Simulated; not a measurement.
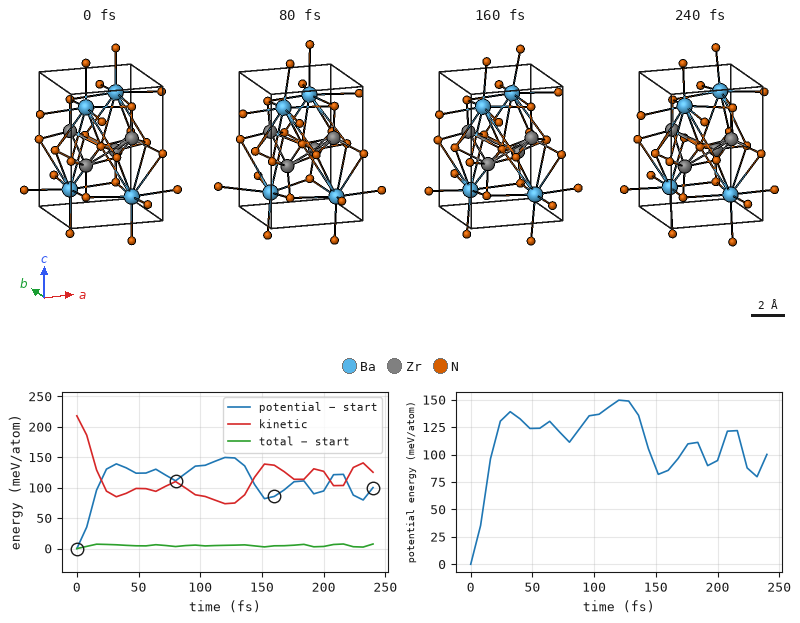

A Born-Oppenheimer molecular dynamics run of a 16-atom cell of BaZrN$_{2}$ (set up in P4/nmm), 240 fs long. Frames and the history of the run. The picture is a ball-and-stick view of the simulation cell, seen slightly off an axis. Bonds to atoms that aren't drawn are left out.

Method: DFT PBE, scalar-relativistic, plane waves, PAW. Settings: plane-wave cutoff 420 eV; k-point mesh 2 × 2 × 2; Fermi-Dirac smearing 0.155 eV; volume 1.06 times that of the reference crystal; constant energy (NVE); velocities drawn for 1800 K; time step 8 fs.

Input
```yaml
crystal:
  lattice:
    - [4.2623832334, -4.2623832334, 0.0]
    - [4.2623832334, 4.2623832334, 0.0]
    - [0.0, 0.0, 8.5992293418]
  atoms:
    - { symbol: Ba, position: [0.75, 0.25, 0.15296413] }
    - { symbol: Ba, position: [0.25, 0.75, 0.15296413] }
    - { symbol: Ba, position: [0.25, 0.25, 0.84703587] }
    - { symbol: Ba, position: [0.75, 0.75, 0.84703587] }
    - { symbol: Zr, position: [0.25, 0.25, 0.41288856] }
    - { symbol: Zr, position: [0.75, 0.75, 0.41288856] }
    - { symbol: Zr, position: [0.75, 0.25, 0.58711144] }
    - { symbol: Zr, position: [0.25, 0.75, 0.58711144] }
    - { symbol: "N", position: [0.75, 0.25, 0.82331353] }
    - { symbol: "N", position: [0.25, 0.75, 0.82331353] }
    - { symbol: "N", position: [0.25, 0.25, 0.17668647] }
    - { symbol: "N", position: [0.75, 0.75, 0.17668647] }
    - { symbol: "N", position: [0.0, 0.0, 0.5] }
    - { symbol: "N", position: [0.5, 0.5, 0.5] }
    - { symbol: "N", position: [0.0, 0.5, 0.5] }
    - { symbol: "N", position: [0.5, 0.0, 0.5] }
basis:
  ecutwfc: 420
kpoints:
  mp_grid: { grid: [2, 2, 2], shift: [0.5, 0.5, 0.5] }
hamiltonian:
  xc: pbe
scf:
  occupations: { method: fermi_dirac, width: 0.1551 }
  lower_state_search: "off"
  convergence: { dr2_threshold: 1.0e-07 }
output:
  forces: true
  stress: true
md:
  timestep: 8.0
  n_steps: 30
  ensemble: nve
  temperature: 1800.0
  initial_velocities: maxwell_boltzmann
  seed: 71826
```

Launched with:
```bash
dft run input.yaml --threads 4 --pin off --max-ram 5120MiB --backend cpu --events-out ev --progress --plain --runs-dir out
```

What happens in this trajectory?

Answer. Root-mean-square distances from the starting positions over the second half, with the common drift of all atoms taken out: Ba 0.25 Å, N 0.23 Å, Zr 0.16 Å. That is small against the typical shortest distance between atoms in the first frame, about 2.1 Å: the atoms vibrate about their sites and the arrangement holds. Over the second half the temperature averages 953 K (spread ±172 K). The potential energy in the second half lies on average 108 meV per atom above the first frame. The mean pressure there is −3.4 GPa. The total energy moves between 0 and 7.5 meV per atom from its start, in jumps that begin near 0 fs. That is too much for reliable dynamics. The time step of 8 fs is long for the fastest vibrations here (lightest element nitrogen).

The run took roughly 6 core-minutes on a shared host.
